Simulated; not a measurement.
## Electronic structure of TaAl$_{3}$ in real space

Input file:

```
crystal:
  lattice:
    - [-1.81405, 1.81405, 4.30465]
    - [1.81405, -1.81405, 4.30465]
    - [1.81405, 1.81405, -4.30465]
  atoms:
    - { symbol: Ta, position: [0.5, 0.5, 0.0] }
    - { symbol: Al, position: [0.0, 0.0, 0.0] }
    - { symbol: Al, position: [0.75, 0.25, 0.5] }
    - { symbol: Al, position: [0.25, 0.75, 0.5] }
basis:
  ecutwfc: 420
kpoints:
  mp_grid: { grid: [14, 14, 14] }
hamiltonian:
  xc: pbesol
scf:
  occupations: { method: gaussian, width: 0.15 }
output:
  forces: true
  stress: true
  eigenvalues: true
  write_density: true
  write_potential: true
  elf: true
  volumetric_format: npy
```

Launched as:

```sh
dft run input.yaml --threads 2 --pin off --max-ram 4096MiB --backend cpu --events-out ev --progress --plain --runs-dir out
```

Below, planes, directions and counts refer to the conventional cell (a = 3.63 Å, b = 3.63 Å, c = 8.61 Å, α = 90.00°, β = 90.00°, γ = 90.00°).

Space group I4/mmm; computed pressure about 17 GPa in this cell.

Theory: DFT PBEsol, scalar-relativistic, plane waves, PAW.

Core electrons are frozen (PAW), and the valence fields are smoothed inside the atomic spheres.

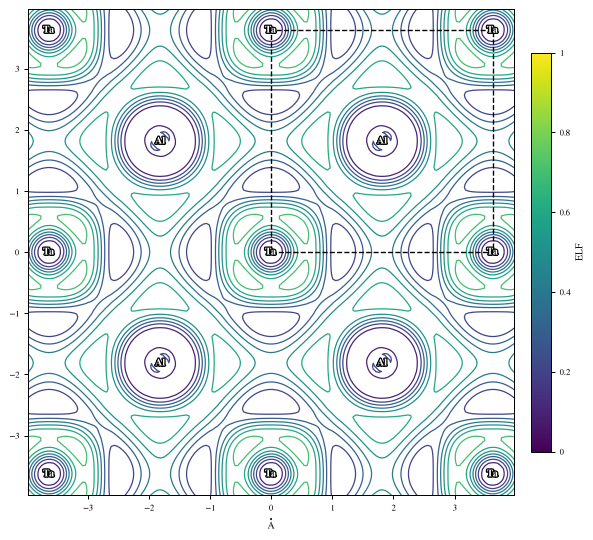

Figure 1. ELF on the (001) plane of the conventional cell.

Q: Interpret the plot.

A: The plane passes through Ta and Al nuclei.
Ta–Al (2.57 Å): the ELF is about 0.40 at the midpoint.
The features right at Ta lie inside the PAW spheres, where the map follows smoothed inner orbitals and isn't to be read closely.

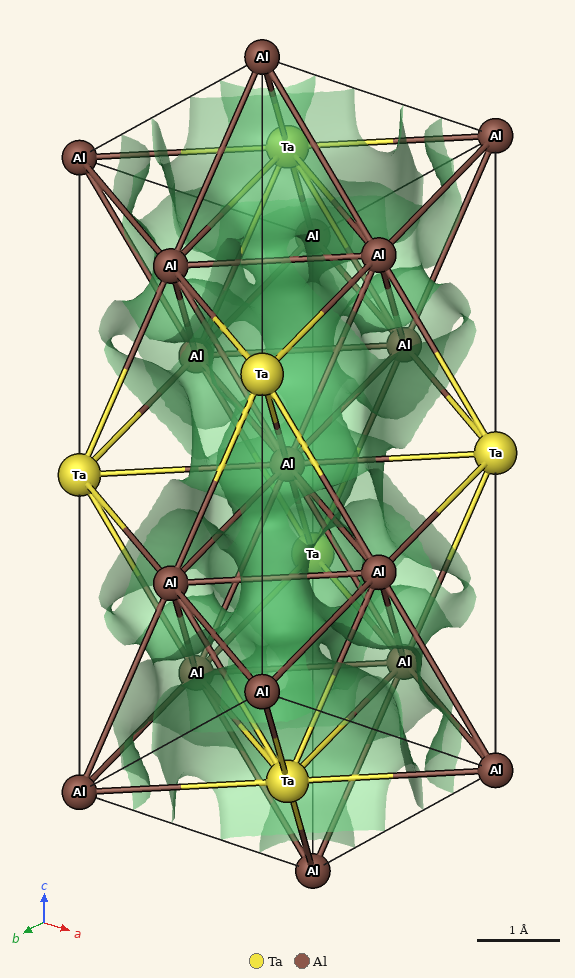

Figure 2. Isosurface of the electron localisation function at 0.55 (green), seen at an oblique angle. Core shells and regions of very low density are left out. Sticks mark near contacts.

Q: Identify the bonds, lone pairs and shells in this picture.

A: At this value the surface marks out one network that runs through the whole crystal, counted in one cell of 8 atoms. Regions shared between cells count once.


 Al–Al (2.57 Å): the ELF peaks at about 0.70 between the atoms.

Q: Does the calculation make it a metal, or give it a gap?

A: It has no gap at the Fermi level at this level of theory.

Cost: the PBEsol single point behind this (4 atoms in its input) took 7.3 s of wall time on 2 threads of Arm Neoverse V2, with a peak memory of 0.47 GiB. The host was shared, so the time is rough. The program was a development build.
